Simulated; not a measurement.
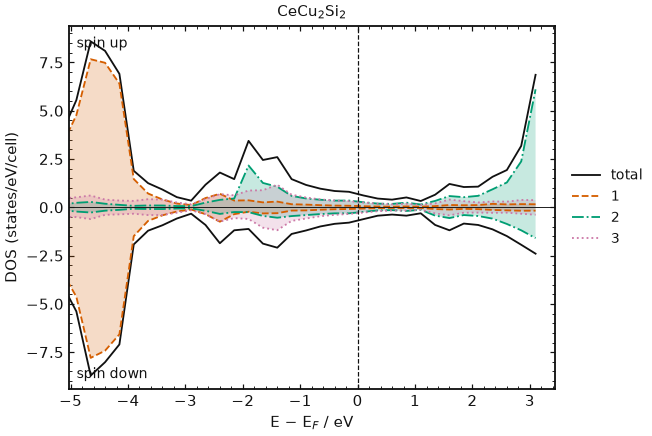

Density of states. Energies are counted from the Fermi level. The partial curves are projected on Löwdin-orthogonalised atomic shells. Spin-down states are drawn negative.

The material is CeCu₂Si₂, space group I4/mmm (No. 139), 5 atoms in the cell, a database entry, rescaled; a = 5.67 Å, b = 5.67 Å, c = 5.67 Å, α = 138.22°, β = 138.22°, γ = 60.57°.

Level of theory: DFT with PBE, PAW plane waves, Ueff = 4.69 eV on Ce f; Ueff = 3.37 eV on Cu d, spin-polarised, 6×6×6 k mesh.

Question: Assign each number in the legend. The candidates: Ce, Cu, Si.

Answer: 1 is Cu; 2 is Ce; 3 is Si.

Question: Metal or insulator, and how many states lie at the Fermi level?

Answer: It is a metal. The density of states at the Fermi level is about 1.4 per eV and cell (mean within 0.25 eV), or 0.28 per atom.

The run may have settled in a state above the lowest, so this need not be the ground state. The cell is at 8 GPa in this functional.

Time and hardware: the run behind this (5 atoms in its input) took 4.3 min (wall time) on one thread (processor not recorded). The program was a development build.
